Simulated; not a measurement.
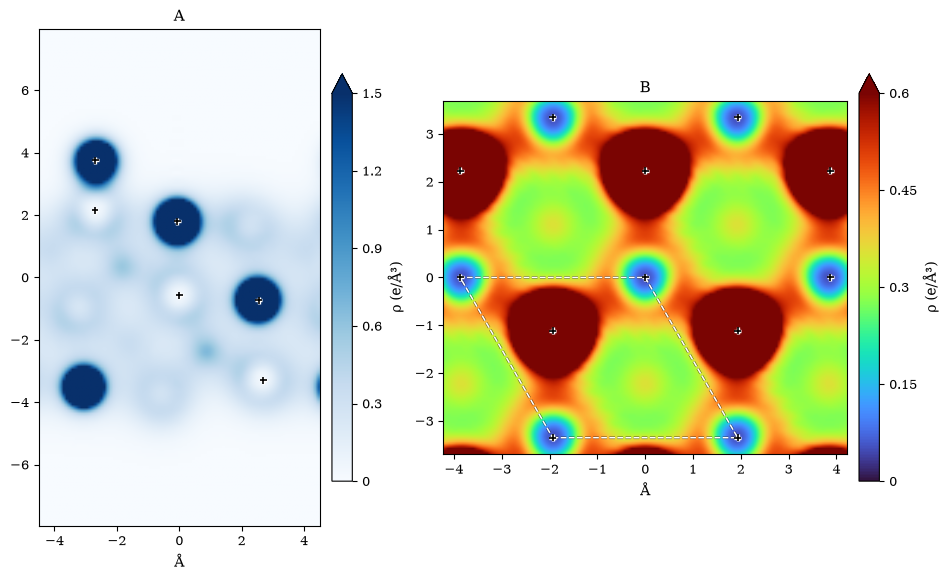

The valence charge density (pseudo) of 2 systems, each on a plane through atoms (crosses mark nuclei in the plane).

Level of theory: DFT PBEsol, scalar-relativistic, plane waves, PAW.

System 1: Si₆Ni₉F (slab), the (110) plane of the calculation cell, a cut from vacuum to vacuum. Relaxed with some atoms or directions held in place (force components of up to 1.0 eV/Å remain); computed without spin polarisation.

```yaml
crystal:
  lattice:
    - [3.86846, 0.00000, 0.00000]
    - [-1.93423, 5.94983, 0.00000]
    - [0.00000, 0.00000, 24.99868]
  atoms:
    - { symbol: Si, position: [0.02031, 0.04063, 0.34002] }
    - { symbol: Ni, position: [0.65853, 0.31705, 0.34925] }
    - { symbol: Si, position: [0.29674, 0.59347, 0.35848] }
    - { symbol: Ni, position: [0.84958, 0.69916, 0.39539] }
    - { symbol: Ni, position: [0.48779, 0.97558, 0.40462] }
    - { symbol: Ni, position: [0.12600, 0.25200, 0.41385] }
    - { symbol: Si, position: [0.67884, 0.35768, 0.45077] }
    - { symbol: Ni, position: [0.31432, 0.62765, 0.46148] }
    - { symbol: Si, position: [0.95691, 0.90911, 0.46772] }
    - { symbol: Ni, position: [0.51399, 0.02249, 0.50420] }
    - { symbol: Ni, position: [0.14713, 0.29062, 0.52259] }
    - { symbol: Ni, position: [0.77414, 0.54508, 0.53033] }
    - { symbol: Si, position: [0.35062, 0.69754, 0.55734] }
    - { symbol: Ni, position: [0.96477, 0.92396, 0.56241] }
    - { symbol: Si, position: [0.61377, 0.22553, 0.57696] }
    - { symbol: F, position: [0.61616, 0.22470, 0.64105] }
```

System 2: SiNi₂, the (001) plane of the conventional cell. Space group P6₃/mmc; computed without spin polarisation.

```cif
data_structure
_symmetry_space_group_name_H-M 'P 1'
_symmetry_Int_Tables_number 1
_cell_length_a 3.8685
_cell_length_b 3.8685
_cell_length_c 4.9170
_cell_angle_alpha 90.000
_cell_angle_beta 90.000
_cell_angle_gamma 120.000
_cell_volume 63.72
loop_
_atom_site_label
_atom_site_type_symbol
_atom_site_fract_x
_atom_site_fract_y
_atom_site_fract_z
_atom_site_occupancy
Si1 Si 0.33333 0.66667 0.75000 1
Si2 Si 0.66667 0.33333 0.25000 1
Ni1 Ni 0.00000 0.00000 0.00000 1
Ni2 Ni 0.00000 0.00000 0.50000 1
Ni3 Ni 0.33333 0.66667 0.25000 1
Ni4 Ni 0.66667 0.33333 0.75000 1
```

**Match each panel to its system.**

Panel A is system 1, Si₆Ni₉F: the plane holds Si, Ni and F. Si–F (1.60 Å): the density is about 1.2 e/Å³ at the midpoint. Panel B is system 2, SiNi₂: the plane holds Si and Ni. Si–Ni (2.23 Å): ρ is about 0.54 e/Å³ halfway.

Wall-clock times: PBEsol cell relaxation (6 atoms), 70 s on one thread of Arm Neoverse V2; PBEsol relaxation (16 atoms), 9.4 min on 4 threads of Intel Xeon Platinum 8488C (Sapphire Rapids). Launch command of the longer: `dft run input.yaml --threads 4 --pin off --max-ram 10240MiB --backend cpu --events-out ev --progress --plain --runs-dir out`. The times give a sense of scale, and aren't a controlled comparison. The hosts were shared with other jobs. The program was a development build.
